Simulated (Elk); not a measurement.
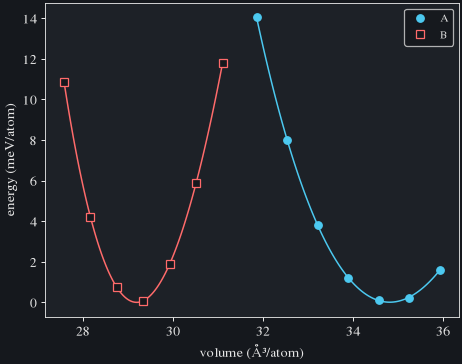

The figure compares two calculations of the energy against volume, each curve from its own zero. The first is for NaI, space group Fm-3m (No. 225).

The cell holds 2 atoms.

Method: all-electron LAPW DFT, no spin polarisation; energies at scaled volumes of the given cell, shape and fractions fixed, counted from the fit's minimum, third-order Birch-Murnaghan fit (Elk 11.2.3 (patched build)). Level: PBE.

```json
{"setting": "k mesh", "value": "7×7×7"}
{"setting": "occupations", "value": "Fermi–Dirac"}
{"setting": "smearing width", "value": "0.05 eV"}
{"setting": "potentials", "value": "APW+lo converged"}
{"setting": "program settings", "value": "rgkmax 10"}
```

In the second, Na is replaced by Ag on all its sites, which gives AgI in the same structure. The second calculation uses k mesh 8×8×8.

Which of A and B is the second calculation, and what did the change do?

Answer. B. The equilibrium volume falls from 34.82 to 29.20 Å³/atom (−16 %) and the bulk modulus rises from 15.1 to 34.6 GPa (+129 %).

V0 and the bulk modulus come from third-order Birch–Murnaghan fits.

Wall times with 2 atoms in the input: PBE equation of state, 2.4 min on 4 threads of Intel Xeon Platinum 8488C (Sapphire Rapids); PBE single point, 3.8 min on 4 threads of Arm Neoverse V1. Launch command: `OMP_NUM_THREADS=4 elk`. The times give a sense of scale, and aren't a controlled comparison. The hosts were shared with other jobs, which can slow a run.
